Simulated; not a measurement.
The structure in question:

Space group Fm-3m (No. 225). a = 4.442 Å, b = 4.442 Å, c = 4.442 Å, α = 90.00°, β = 90.00°, γ = 90.00°
| atom | site | symmetry | x | y | z |
| --- | --- | --- | --- | --- | --- |
| Ag | 4a | m-3m | 0.0000 | 0.0000 | 0.0000 |
| F | 4b | m-3m | 0.5000 | 0.0000 | 0.0000 |

Question: Say what kind of structure these coordinates give.

Answer: The formula is AgF. Space group Fm-3m (No. 225), lattice face-centred cubic. Among the common structure types it is rock salt (NaCl type). There are 8 atoms in the cell: 4 Ag, 4 F. The polyhedra are AgF6 octahedra; they share corners and edges. Each Ag atom is coordinated by six F in an octahedral arrangement at 2.22 Å. Around each F lie six Ag in an octahedral arrangement at 2.22 Å. Some metal-metal contacts may not be counted. The bonds build a three-dimensional framework.

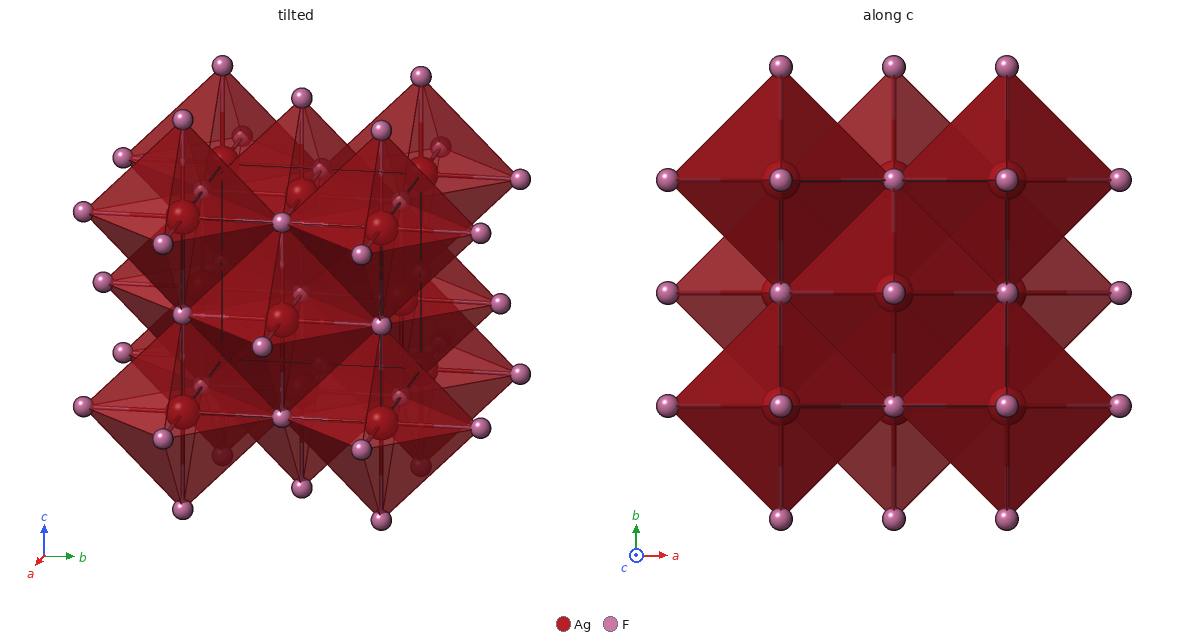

Polyhedral drawing of the structure, looking slightly off an axis and along the c axis. Lines trace the edges of the conventional unit cell. A few atoms beyond the faces are included.

Starting structure: a structure as deposited in the Crystallography Open Database. Earlier steps of the study may have refined or changed the cell and positions. The program was used for an electronic-structure calculation on it.

At this level of theory the cell isn't at rest (compressed, at 57 GPa), so its distances can differ from those at equilibrium, the more so the softer the solid.

Timing: the PBE single point behind this (2 atoms in its input) took 6.6 s on one thread (processor not recorded). The command was `dft run input.yaml --threads 1 --pin off --max-ram 1331MiB --backend cpu --events-out ev --progress --plain --runs-dir out`. The program was a development build.
